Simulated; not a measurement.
Consider Na3GaF6.

Space group Fm-3m. The cell comes from a database of computed structures, not from a measurement.

```
Na Ga F
1.0
     8.19447    0.00000    0.00000
     0.00000    8.19447    0.00000
     0.00000    0.00000    8.19447
Na Ga F
12 4 24
Direct
  0.75000 0.25000 0.25000
  0.25000 0.75000 0.25000
  0.25000 0.25000 0.75000
  0.75000 0.75000 0.75000
  0.25000 0.25000 0.25000
  0.75000 0.75000 0.25000
  0.75000 0.25000 0.75000
  0.25000 0.75000 0.75000
  0.50000 0.00000 0.00000
  0.00000 0.50000 0.00000
  0.00000 0.00000 0.50000
  0.50000 0.50000 0.50000
  0.00000 0.00000 0.00000
  0.50000 0.50000 0.00000
  0.50000 0.00000 0.50000
  0.00000 0.50000 0.50000
  0.23298 0.00000 0.00000
  0.73298 0.50000 0.00000
  0.73298 0.00000 0.50000
  0.23298 0.50000 0.50000
  0.00000 0.00000 0.23298
  0.50000 0.50000 0.23298
  0.50000 0.00000 0.73298
  0.00000 0.50000 0.73298
  0.76702 0.00000 0.00000
  0.26702 0.50000 0.00000
  0.26702 0.00000 0.50000
  0.76702 0.50000 0.50000
  0.00000 0.23298 0.00000
  0.50000 0.73298 0.00000
  0.50000 0.23298 0.50000
  0.00000 0.73298 0.50000
  0.50000 0.26702 0.00000
  0.00000 0.76702 0.00000
  0.00000 0.26702 0.50000
  0.50000 0.76702 0.50000
  0.50000 0.00000 0.26702
  0.00000 0.50000 0.26702
  0.00000 0.00000 0.76702
  0.50000 0.50000 0.76702
```

Method: DFT PBE, scalar-relativistic, plane waves, PAW.

Question: What will a map of ρ − Σ ρ(atoms) show?

Answer: F–Ga (1.91 Å): Δρ is +0.03 e/Å³ at the midpoint (close to a masked core, so read it with care).
- F–Na (2.19 Å): Δρ is +0.006 e/Å³ at the midpoint (close to a masked core, so read it with care).
- Ga–Na (3.55 Å): Δρ is −0.03 e/Å³ at the midpoint.
- Na–Na (3.55 Å): Δρ is −0.02 e/Å³ at the midpoint.
- Over the whole cell, outside the masked cores, the largest gain lies at the edge of the masked core of F, and the largest loss lies at the edge of the masked core of Ga.
- In all about 0.21 e an atom is rearranged against the free atoms.
- Bader charges: Na +0.92, Ga +2.10 and F −0.81 e.

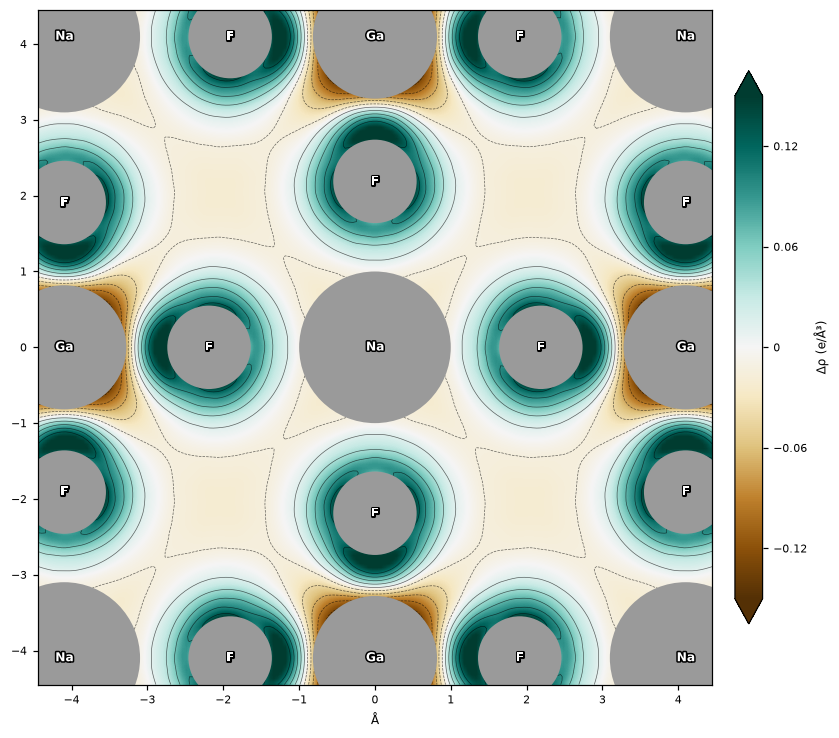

Computed deformation density: a map on the (100) plane of the conventional cell, with grey discs over the atomic cores.

Cores are masked to 1.0 Å (Na), 0.8 Å (Ga) and 0.6 Å (F).

Core electrons are frozen (PAW), so the fields are smoothed inside the atomic spheres.

Timing: the run behind this (10 atoms in its input) took 49 s of wall time on one thread of Arm Neoverse V2, with a peak memory of 0.45 GiB. Launch command: `dft run input.yaml --threads 1 --pin off --max-ram 3072MiB --backend cpu --events-out ev --progress --plain --runs-dir out`. The host was shared, and the program was a development build.
